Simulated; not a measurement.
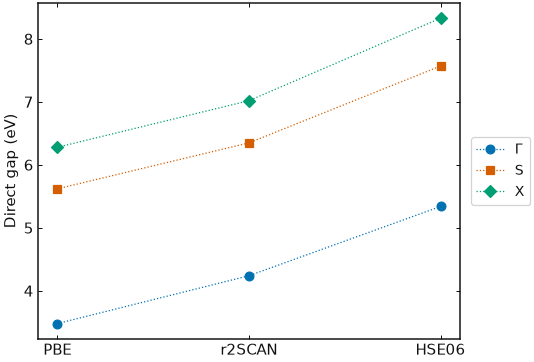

Direct gap at each named k point, by several methods on one cell of Mg₃ZnO₄, space group Cmmm (No. 65), 8 atoms in the primitive cell, relaxed with r2SCAN; a = 5.17 Å, b = 5.17 Å, c = 2.99 Å, α = 90.00°, β = 90.00°, γ = 109.50°. All runs are without spin-orbit coupling and carry no moments. In reduced coordinates of the cell that was run, S is (0, 0.5, 0) and X is (0.375, 0.375, 0). The cell is at 6 GPa in PBE. In some of the methods the smallest gap is indirect or lies off these points.

| method | program | Γ (eV) | S (eV) | X (eV) |
| --- | --- | --- | --- | --- |
| PBE | unnamed code | 3.48 | 5.62 | 6.28 |
| r2SCAN | unnamed code | 4.24 | 6.35 | 7.02 |
| HSE06 | unnamed code | 5.34 | 7.57 | 8.33 |

Estimate the PBE0 values. It was run as: PBE0, built-in PAW set, 4×4×6 k mesh, 420 eV cutoff, fixed occupations.

PBE0 keeps the long-range exact exchange that HSE06 screens off, so it lies above HSE06, here by 0.73 eV at Γ. PBE0 gives 6.07 eV at Γ, 8.33 eV at S and 9.10 eV at X, which is +2.59 eV from PBE at Γ.

Does PBE0 open these direct gaps by one amount over PBE?

The shifts are +2.59 eV at Γ, +2.71 eV at S and +2.82 eV at X, and at points that aren't plotted +3.03 eV (Z), +3.07 eV (R), +2.83 eV (Y), +2.95 eV (T) and +2.99 eV (A): over the named points that both runs hold, a spread of 0.48 eV on a mean of 2.87 eV, so one shift describes them only roughly.

How do the methods rank at Γ?

From low to high: PBE 3.48, r2SCAN 4.24, HSE06 5.34, PBE0 6.07 eV.

Settings. PBE: built-in PAW set, 6×6×8 k mesh, 420 eV cutoff, Fermi-Dirac smearing of 0.02 eV. r2SCAN: built-in PAW set, 6×6×8 k mesh, 500 eV cutoff, fixed occupations. HSE06: built-in PAW set, 4×4×6 k mesh, 420 eV cutoff, fixed occupations.

The cell comes from a database of computed structures, and whether it is the stable form of this composition wasn't checked. r2SCAN, HSE06 and PBE0: the PAW data sets were made with another functional. LDA, GGA and most meta-GGA functionals understate gaps. Over all k points computed the smallest gap is 5.29 eV in HSE06 and 6.02 eV in PBE0, from the valence top at S to the conduction bottom at Γ. In reduced coordinates of the cell that was run, Z is (0, 0, 0.5), R is (0, 0.5, 0.5), Y is (−0.5, 0.5, 0), T is (−0.5, 0.5, 0.5) and A is (0.375, 0.375, 0.5).

Wall times with 8 atoms in the input: PBE band structure, 8.7 s; r2SCAN single point, 14 s; HSE06 single point, 3.3 min; PBE0 single point, 3.4 min. They ran on 4 threads of Intel Xeon at 2.5 GHz (Skylake/Cascade Lake). Launch command: `dft run input.yaml --threads 4 --pin off --max-ram 6451MiB --backend cpu --events-out ev --progress --plain --runs-dir out`. This isn't a like-for-like benchmark. The hosts were shared, so the times are rough. The program was a development build.
